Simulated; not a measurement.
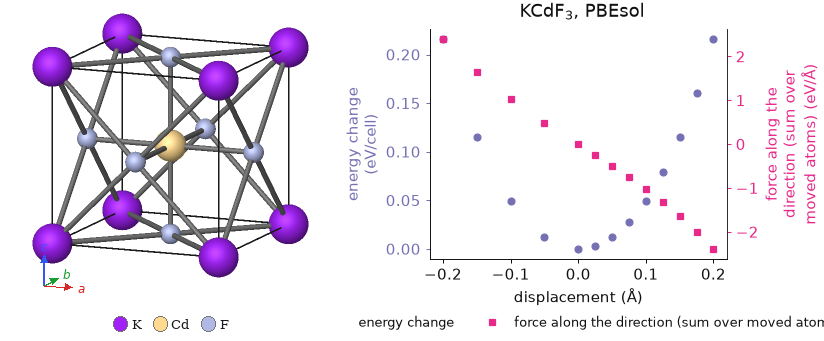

Method: all atoms of one element of a crystal moved along a line, all else fixed, by plane-wave density functional theory with PAW datasets, free energies less that of the undisturbed cell; scalar-relativistic. Level: PBEsol, no spin polarisation.

wave cutoff 420 eV; k mesh 6×6×6; occupations Gaussian; smearing width 0.05 eV; k shift (0, 0, 0) (mesh steps); start as given; moved element Cd; direction (−1, 0, 0) (Cartesian unit vector).

The given structure:
```yaml
crystal:
  lattice:
    - [4.38209, 0.00000, 0.00000]
    - [0.00000, 4.38209, 0.00000]
    - [0.00000, 0.00000, 4.38209]
  atoms:
    - { symbol: K, position: [0.00000, 0.00000, 0.00000] }
    - { symbol: Cd, position: [0.50000, 0.50000, 0.50000] }
    - { symbol: F, position: [0.00000, 0.50000, 0.50000] }
    - { symbol: F, position: [0.50000, 0.00000, 0.50000] }
    - { symbol: F, position: [0.50000, 0.50000, 0.00000] }
```

**Figure.** Energy change and force along the direction (sum over moved atoms) against displacement for KCdF₃, space group Pm-3m (No. 221). The cell is drawn beside the plot.

The points at displacement −0.15, −0.05, 0.1 and 0.2 follow from computed ones by symmetry.

The energy rises on both sides of the starting structure, which is therefore the lowest of these points. The energy change is 0.2156 eV/cell at displacement −0.200 Å and 0.2156 eV/cell at 0.200 Å; the lowest computed point is at displacement 0.000 Å (0.0000 eV/cell). The force along the direction (sum over moved atoms) falls from 2.39 eV/Å at displacement −0.200 Å to −2.39 eV/Å at 0.200 Å, and changes sign near 0.000 Å. The harmonic force constant k (E = k x²/2 near the start) is 9.64 eV/Å².

Limits of the calculation: reference crystal is not relaxed.

Cost: 9 of the runs behind this (PBEsol single point; inputs of 5 atoms) took 2.8 to 7.8 s of wall time each (median 6.6 s), on one thread (processor not recorded). The program was a development build.
